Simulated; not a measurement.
# Calculations on HBr

**1. Relaxation**

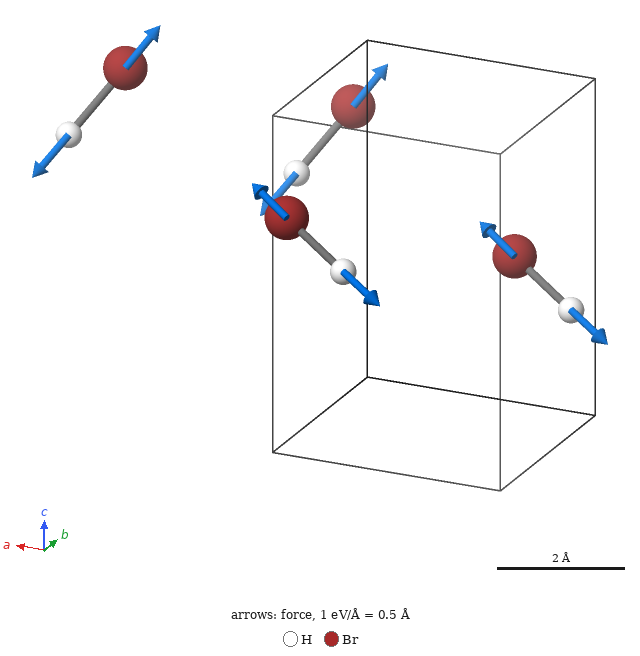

Starting geometry of crystalline HBr (set up in Cmc2_1) (coarse preliminary run) with the computed forces as blue arrows. A ball-and-stick model of the cell of the calculation, repeated 2 × 1 × 1 with one cell outlined, seen from a free direction.

Method: DFT PBEsol, scalar-relativistic, plane waves, PAW. Set-up: plane-wave cutoff 420 eV; k-point mesh 6 × 6 × 4; occupations gaussian; smearing width 0.1 eV; no spin polarisation; cell and atoms relaxed; force threshold 0.05 eV/Å; at most 80 steps.

**What follows when this structure is relaxed?**

It isn't relaxed: the largest force vector, on H atoms, is 1.80 eV/Å. The final displacements follow the starting forces only in part (cosine between the two patterns 0.40). The largest moves relative to the cell, 0.18 Å, are those of H atoms. By element the largest moves are H 0.18 Å, Br 0.11 Å. The volume changes by −1.2 %, with a = b 4.094 → 4.121 Å (+0.7 %), c 5.614 → 5.489 Å (−2.2 %), γ 83.3° → 82.1°. Near-neighbour distances that change, for instance: Br–H 1.384 → 1.480 Å. The space group stays Cmc2_1 (No. 36). The energy falls by 0.174 eV per cell of the calculation in 3 accepted moves (4 points after the start). The largest force component goes from 1.3 to 0.044 eV/Å. The pressure goes from 2.68 to −0.15 GPa. At 1 point the geometry stayed and the basis and grid were re-selected for the new cell (energy shift of 0.3 meV per cell of the calculation at most each time). Cost: 3.8 s on 2 threads of AMD EPYC 9R45 96-Core Processor (Zen 5), on a shared host, peak memory 0.45 GiB.

**2. Relaxation**

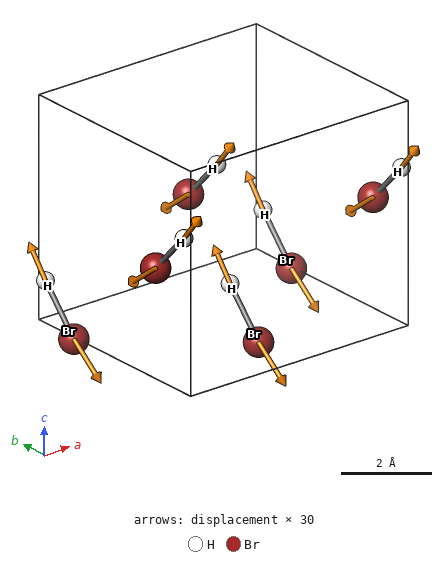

This is a relaxation of solid HBr (set up in Cmc2_1). The starting structure is drawn; orange arrows show the displacements (the part carried along by the change of the cell is left out), 30 times their true length.

Style: ball-and-stick. Shown: the conventional cell (2 times the calculation's cell), from a free direction. Lengths and directions refer to the drawn axes.

Theory: DFT PBEsol, scalar-relativistic, plane waves, PAW.

The input:
```yaml
crystal:
  lattice:
    - [3.1087263621, -2.7052906888, 0.0]
    - [3.1087263621, 2.7052906888, 0.0]
    - [0.0, 0.0, 5.4890313881]
  atoms:
    - { symbol: H, position: [0.9565366576, 0.0434633424, 0.8122842152] }
    - { symbol: H, position: [0.0434633424, 0.9565366576, 0.3122842152] }
    - { symbol: Br, position: [0.7692429366, 0.2307570634, 0.0087157848] }
    - { symbol: Br, position: [0.2307570634, 0.7692429366, 0.5087157848] }
basis:
  ecutwfc: 420
kpoints:
  mp_grid: { grid: [6, 6, 4] }
hamiltonian:
  xc: pbesol
scf:
  occupations: { method: gaussian, width: 0.02 }
output:
  forces: true
  stress: true
  eigenvalues: true
  write_density: true
  write_potential: true
  elf: true
  volumetric_format: npy
relax:
  adjacent_minimum: "off"
  f_tol: 0.005
  max_steps: 80
  cell: { stress_tol: 0.05 }
```

Run as
```bash
dft run input.yaml --threads 2 --pin off --max-ram 5120MiB --backend cpu --events-out ev --progress --plain --runs-dir out
```

**What happened in the run?**

After 9 accepted moves (10 points after the start) the energy has fallen by 3.8 meV per atom. Largest force component: 0.044 eV/Å at the start, 0.0024 eV/Å at the end. The pressure goes from −0.15 to 0.01 GPa. The SCF was repeated once at an unchanged geometry on a basis and grid sized afresh for the cell, which shifted the energy by less than 0.05 meV per atom at most. The largest moves relative to the cell, 0.041 Å, are those of Br3 and Br4. Br3 goes along [0 −3 −2]. Largest moves by element: Br 0.041 Å, H 0.032 Å. The drawn cell changes as follows: a 6.217 → 6.596 Å (+6.1 %), b 5.411 → 5.309 Å (−1.9 %), c 5.489 → 5.196 Å (−5.3 %); the volume changes by −1.5 %. Near-neighbour distances that change, for instance: H1–Br3 1.480 → 1.498 Å. The space group stays Cmc2_1 (No. 36).

**3. Scan**

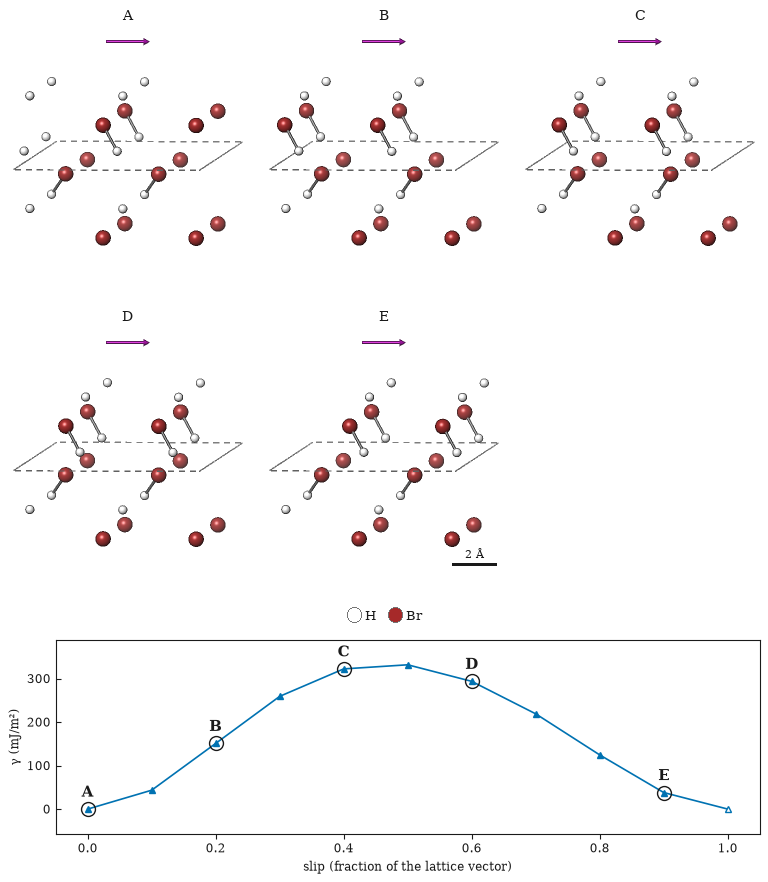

Crystalline HBr (Cmc2_1): the crystal above a cut along the (0 0 −1) plane of the conventional cell (between a plane of Br below and one of H above, 1.53 Å apart) is slid rigidly by fractions of an in-plane lattice vector 4.23 Å long (a generalised stacking fault). One cut stands in each cell, which starts 10.4 Å high; nothing is relaxed, and the dashed outline marks the cut, the arrow on top the direction of slip. The lettered frames are marked on the plot. Hollow markers are points alike by symmetry, not computed again. Style: ball-and-stick. Shown: the layers on both sides of the cut, from the side, nearly along the cut plane.

Theory: DFT PBEsol, scalar-relativistic, plane waves, PAW. Settings: plane-wave cutoff 420 eV; k-point mesh 6 × 6 × 3; occupations gaussian; smearing width 0.05 eV; no spin polarisation. Energies (free energies at the smearing named) are counted from the relaxed crystal.

### Read off the main features of the energy profile.

The curve starts and ends at zero, since a full lattice vector restores the crystal. Its highest computed point is 332 mJ/m² at slip 0.50, which the unstable stacking-fault energy of this rigid path equals or slightly exceeds. No local minimum shows among the points, so there is no metastable fault on this line. The path isn't symmetric about half-way. Relaxation across the fault would lower the values.

**4. Scan**

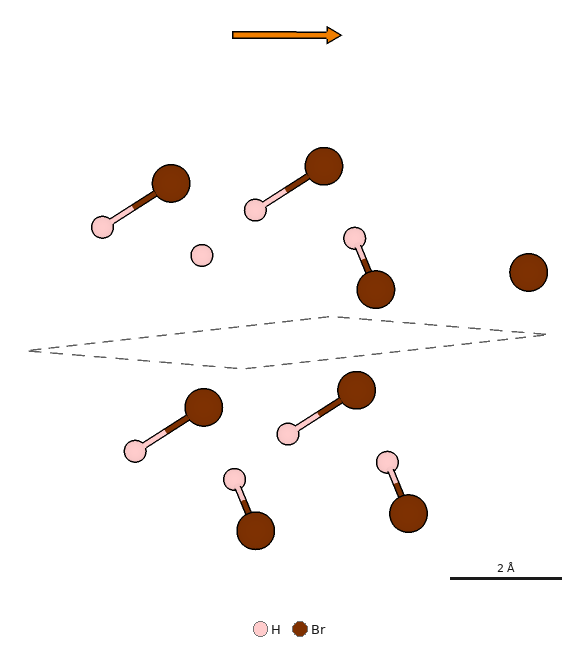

Crystalline HBr (Cmc2_1): the crystal above a cut along the (1 1 0) plane of the conventional cell (between a plane of Br below and one of Br above, 2.17 Å apart) is slid rigidly by fractions of an in-plane lattice vector 6.70 Å long (a generalised stacking fault). One cut stands in each cell, which starts 12.4 Å high; nothing is relaxed, and the dashed outline marks the cut, the arrow on top the direction of slip. The picture shows the perfect crystal around the cut (dashed). The picture is a ball-and-stick view of the layers on both sides of the cut, seen from the side, nearly along the cut plane.

Computed with an electronic-structure code, DFT PBEsol, scalar-relativistic, plane waves, PAW. (plane-wave cutoff 420 eV; k-point mesh 5 × 5 × 2; occupations gaussian; smearing width 0.05 eV; no spin polarisation). Energies (free energies at the smearing named) are counted from the relaxed crystal.

The input:
```yaml
crystal:
  lattice:
    - [-3.298019518, -2.6544405806, 0.0]
    - [0.0, 0.0, -5.1960695524]
    - [6.5960390359, -10.6177623223, 0.0]
  atoms:
    - { symbol: H, position: [0.640237103, 0.1925481615, 0.3201185515] }
    - { symbol: H, position: [0.3069037696, 0.1925481615, 0.6534518848] }
    - { symbol: H, position: [0.9735704363, 0.1925481615, 0.9867852182] }
    - { symbol: H, position: [0.0264295637, 0.6925481615, 0.0132147818] }
    - { symbol: H, position: [0.6930962304, 0.6925481615, 0.3465481152] }
    - { symbol: H, position: [0.359762897, 0.6925481615, 0.6798814485] }
    - { symbol: Br, position: [0.5086888958, 0.9864518385, 0.2543444479] }
    - { symbol: Br, position: [0.1753555625, 0.9864518385, 0.5876777812] }
    - { symbol: Br, position: [0.8420222291, 0.9864518385, 0.9210111146] }
    - { symbol: Br, position: [0.1579777709, 0.4864518385, 0.0789888854] }
    - { symbol: Br, position: [0.8246444375, 0.4864518385, 0.4123222188] }
    - { symbol: Br, position: [0.4913111042, 0.4864518385, 0.7456555521] }
basis:
  ecutwfc: 420
kpoints:
  mp_grid: { grid: [5, 5, 2] }
hamiltonian:
  xc: pbesol
scf:
  occupations: { method: gaussian, width: 0.05 }
output:
  forces: true
  stress: true
  eigenvalues: true
  write_density: true
  write_potential: true
  elf: true
  volumetric_format: npy
```

Command:
```bash
dft run input.yaml --threads 2 --pin off --max-ram 5120MiB --backend cpu --events-out ev --progress --plain --runs-dir out
```

### Give the energy at each point (the slip: 0.000, 0.083, 0.167, 0.250, 0.333, 0.417, 0.500, 0.583, 0.667, 0.750, 0.833, 0.917, 1.000).

| slip (fraction of the lattice vector) | γ (mJ/m²) |
| --- | --- |
| 0.000 | 0 |
| 0.083 | 16 |
| 0.167 | 98 |
| 0.250 | 376 |
| 0.333 | 1061 |
| 0.417 | 2176 |
| 0.500 | 3026 |
| 0.583 | 2689 |
| 0.667 | 1546 |
| 0.750 | 595 |
| 0.833 | 151 |
| 0.917 | 20 |
| 1.000 | 0 |

Points that are alike by symmetry were computed once.

The curve starts and ends at zero, since a full lattice vector restores the crystal. Its highest computed point is 3026 mJ/m² at slip 0.50, which the unstable stacking-fault energy of this rigid path equals or slightly exceeds. No local minimum shows among the points, so there is no metastable fault on this line. The path isn't symmetric about half-way. Relaxation across the fault would lower the values.

As a plot (hollow markers are points alike by symmetry):

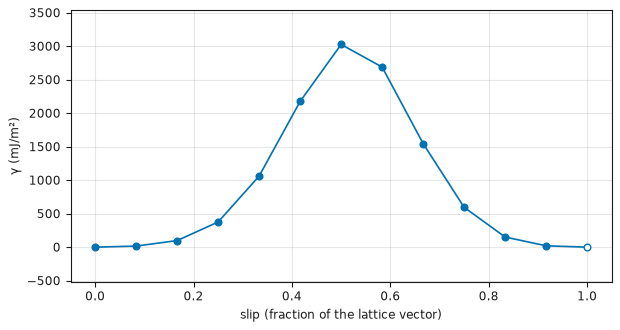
